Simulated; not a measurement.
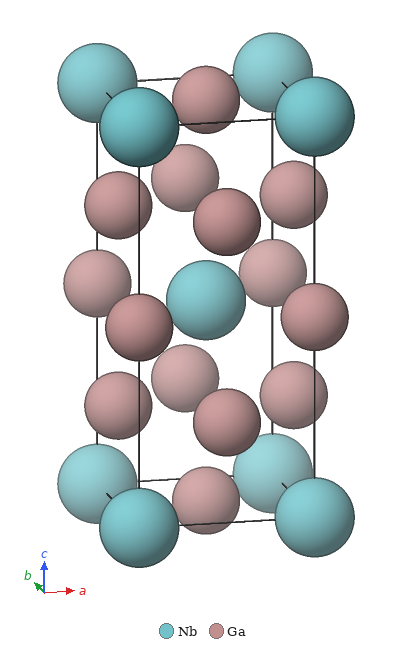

Crystal structure, spheres-only style, seen slightly off an axis. The wireframe shows the conventional unit cell.

The box has a = 3.780 Å, b = 3.780 Å, c = 8.676 Å, α = 90.00°, β = 90.00°, γ = 90.00°.

Read off the composition.

Answer. NbGa₃. The cell holds 2 Nb, 6 Ga, counting shared atoms by their share.

Give the crystal system and centring.

Answer. Body-centred tetragonal.

Give the space group.

Answer. I4/mmm (No. 139), with Nb on 2a, Ga on 2b and Ga on 4d.

It goes back to a measured structure from the Crystallography Open Database. The cell was then strained or its atoms displaced on purpose. A calculation with the program used it as input.

At this level of theory the run's own cell isn't at rest (stretched, at -4 GPa), so its distances can differ from those at equilibrium, the more so the softer the solid.

The run behind this (4 atoms in its input) needed 71 s of wall time on one thread of AMD EPYC 7R43 (Zen 3), with a peak memory of 1.3 GiB. The host was shared with other jobs. The program was a development build.
